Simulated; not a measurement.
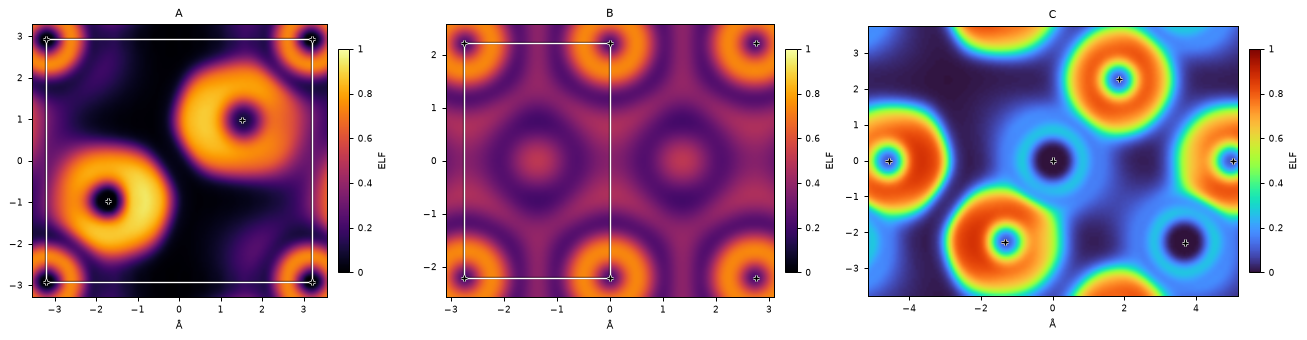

The ELF of 3 systems, each on a plane through atoms (crosses mark nuclei in the plane).

The calculation used DFT PBEsol, scalar-relativistic, plane waves, PAW.

System 1: TaSeS, the (110) plane of the conventional cell. Space group P3m1; a structure from a database of computed crystals, not necessarily the ambient phase; changed on purpose from its base cell (volume × 1.06, shape and atoms relaxed); computed without spin polarisation.

```
Ta Se S
1.0
     3.39001    0.00000    0.00000
    -1.69500    2.93583    0.00000
     0.00000    0.00000    6.41271
Ta Se S
1 1 1
Direct
  0.00000 0.00000 0.01025
  0.66667 0.33333 0.74635
  0.33333 0.66667 0.24339
```

System 2: In$_{2}$Se$_{3}$, the (11̄0) plane of the conventional cell. Space group P-1; a structure from a database of computed crystals, not necessarily the ambient phase.

```cif
data_structure
_symmetry_space_group_name_H-M 'P 1'
_symmetry_Int_Tables_number 1
_cell_length_a 3.9453
_cell_length_b 3.9452
_cell_length_c 9.6144
_cell_angle_alpha 89.950
_cell_angle_beta 89.900
_cell_angle_gamma 60.000
_cell_volume 129.60
loop_
_atom_site_label
_atom_site_type_symbol
_atom_site_fract_x
_atom_site_fract_y
_atom_site_fract_z
_atom_site_occupancy
In1 In 0.66767 0.66664 0.80767 1
In2 In 0.33233 0.33336 0.19233 1
Se1 Se 0.00000 0.00000 0.00000 1
Se2 Se 0.66507 0.66669 0.33160 1
Se3 Se 0.33493 0.33331 0.66840 1
```

System 3: Re, the (010) plane of the conventional cell. Space group P6₃/mmc; computed without spin polarisation.

```
CELL_PARAMETERS angstrom
2.75037 0.00000 0.00000
-1.37518 2.38189 0.00000
0.00000 0.00000 4.44320
ATOMIC_POSITIONS crystal
Re 0.33333 0.66667 0.25000
Re 0.66667 0.33333 0.75000
```

Which map belongs to which system?

Answer. Panel A is system 1, TaSeS: the plane holds Ta, Se and S. Ta–S (2.46 Å): the ELF peaks at about 0.85 in the valence shell of S, 0.8 Å from its nucleus, and is about 0.40 at the midpoint. Panel B is system 3, Re: the plane holds Re. Re–Re (2.75 Å): the ELF is about 0.40 at the midpoint. Panel C is system 2, In$_{2}$Se$_{3}$: the plane holds In and Se. In–Se (2.64 Å): the ELF is about 0.50 at the midpoint.

Wall times: PBEsol fixed-volume relaxation (3 atoms), 3.9 min; PBEsol cell relaxation (2 runs, 2 to 5 atoms), 33 s to 12 min each. They ran on one thread of various Arm Neoverse and Intel Xeon processors. Launch command of the longest: `dft run input.yaml --threads 1 --pin off --max-ram 2560MiB --backend cpu --events-out ev --progress --plain --runs-dir out`. Each time covers all that its run computed. The hosts were shared, and the program was a development build.
